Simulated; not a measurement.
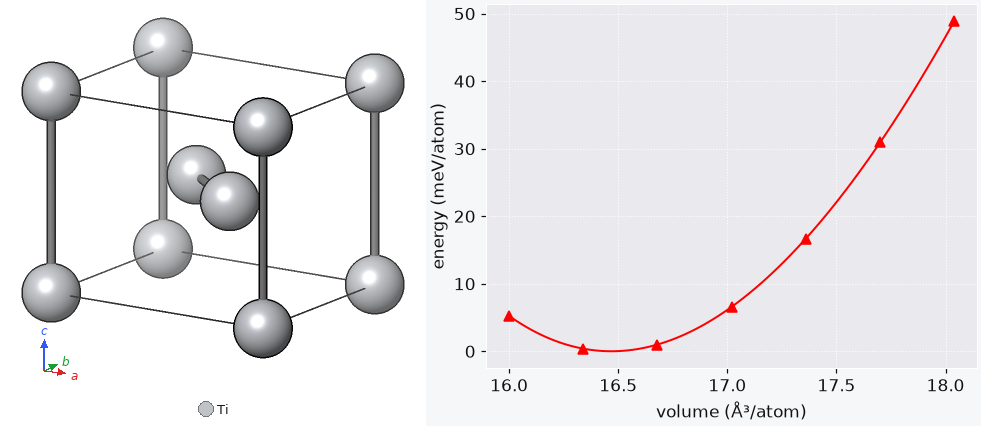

The picture above shows the energy against volume for Ti, space group P6/mmm (No. 191). The conventional cell is drawn beside the plot.

Cell as given: a = 4.567 Å, b = 4.567 Å, c = 2.826 Å, α = 90.00°, β = 90.00°, γ = 120.00°; 3 atoms.

Computed with an electronic-structure code: plane-wave DFT, no spin polarisation; energies at scaled volumes of the given cell, shape and fractions fixed, counted from the fit's minimum, third-order Birch-Murnaghan fit. Level: PBEsol.

k mesh 7×7×9; occupations Fermi–Dirac; smearing width 0.05 eV; potentials built-in PAW; wave cutoff 420 eV; density cutoff 1680 eV.

Question: Give the fitted equation-of-state parameters.

Answer: A third-order Birch–Murnaghan fit gives V0 = 16.47 Å³/atom, B0 = 120 GPa and B′ = 3.6.

Limits of the calculation: the atomic fractions, and in a volume scan the shape, are frozen while scaling, which makes layered, chain and framework solids too stiff.

A run of the PBEsol equation of state behind this (3 atoms in its input) took 15 s (wall time) on 2 threads of AMD EPYC 7R13 (Zen 3). The host was shared, so the time is rough. The program was a development build.
